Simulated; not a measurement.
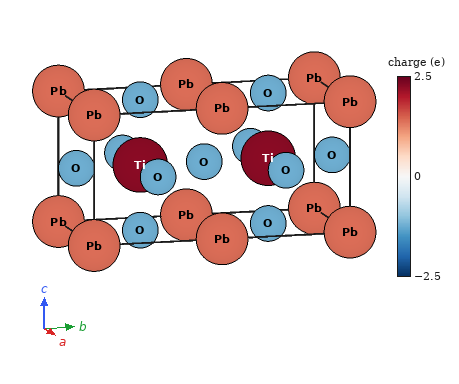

An orthographic spheres-only view of the structure, slightly off an axis. The outline marks the simulation cell. The atoms of this TiPbO3 cell are coloured by their Bader charge.

Method used: DFT, PAW plane waves, PBE. It ran with wavefunction cutoff 420 eV, 7×4×7 k-mesh, Gaussian smearing of 0.026 eV, no spin polarisation.

> What do the colours say about charge transfer?

Most positive: Ti; most negative: O. Charges: about Ti +2.2 e; Pb +1.4 e; O -1.2 e.

The picture shows a measured structure from the Crystallography Open Database, scaled to 100.6 % of the listed volume; the geometry isn't optimised. It went into a calculation with the program.

Timing: the run behind this (10 atoms in its input) took 51 s on one thread (processor not recorded). The program was a development build.
